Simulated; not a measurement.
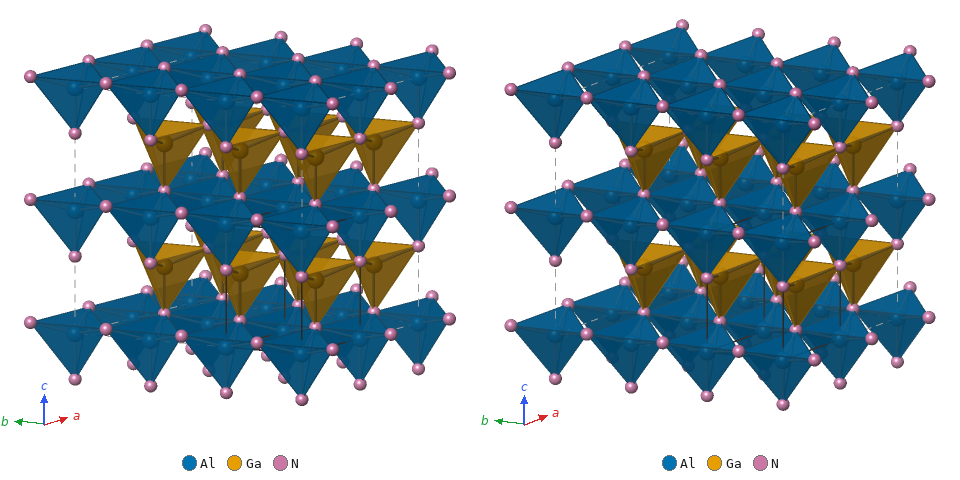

Polyhedra are drawn about Al and Ga (bonds: Al–N below 2.1 Å and Ga–N below 2.2 Å); other atoms are plain spheres. Two views of the same piece.

The compound is AlGaN₂ (space group P3m1, No. 156), taken as the input geometry of an electronic-structure calculation (not necessarily at equilibrium).

> What figure surrounds each Al or Ga atom, and what does it share with the other drawn polyhedra?

Al: AlN4 tetrahedron, sharing corners with twelve neighbours; Ga: GaN4 tetrahedron, sharing corners with twelve neighbours.

> What is the connectivity of the polyhedra: isolated, groups, chains, layers or framework?

They form a three-dimensional framework of corner-sharing tetrahedra.

> How far apart are the centres of linked polyhedra?

Centre to centre across a shared corner: 3.12 to 3.15 Å.

A run of the LDA single point behind this (4 atoms in its input) needed 6.3 s of wall time on one thread of Intel Xeon Platinum 8488C (Sapphire Rapids), with a peak memory of 0.44 GiB. The host was shared with other jobs. The program was a development build.
